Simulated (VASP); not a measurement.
System: rocksalt RbBr, space group Fm-3m, 2 atoms in the primitive cell.

```xyz
2
Lattice="0.0000 3.4270 3.4270 3.4270 0.0000 3.4270 3.4270 3.4270 0.0000" Properties=species:S:1:pos:R:3 pbc="T T T"
Rb    0.0000    0.0000    0.0000
Br    3.4270    3.4270    3.4270
```

Computed with VASP 6.6.1: SCAN, VASP PAW PBE potentials, release 64 (Rb_sv, Br), no spin polarisation, no spin-orbit coupling, 7×7×7 k mesh, 520 eV cutoff, Fermi-Dirac smearing of 0.05 eV.

What does the calculation give for the electronic structure? The path is Γ–X–W–K–Γ–L–U–W–L–K|U–X.

The material is gapped. The gap along this path is 4.91 eV and direct: both edges lie at Γ. Three bands meet at the valence-band top at Γ: it is triply degenerate (spin aside). The top valence band spans 0.4 eV and the lowest conduction band 2.6 eV. The direct gaps are 7.04 eV at U, 7.04 eV at K and 7.88 eV at W.

The PAW data sets were made with another functional. Spin-orbit coupling is left out, which matters for Br. LDA, GGA and most meta-GGA functionals understate gaps.

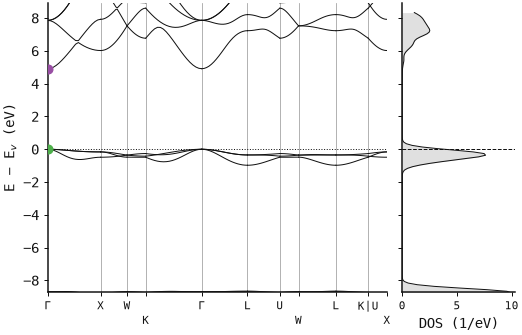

Band structure and density of states. Energies are counted from the top of the valence band. The DOS curve is built from the levels of the k mesh with Gaussians 0.55 eV wide, which also blur the band edges; ripples of that width can come from the mesh.

The SCAN band structure behind this (2 atoms in its input) needed 5.4 min of wall time on one MPI rank of Intel Xeon Platinum 8488C (Sapphire Rapids). Command: `mpirun -np 1 vasp_std > vasp.out`. The host was shared with other jobs, which can slow a run.
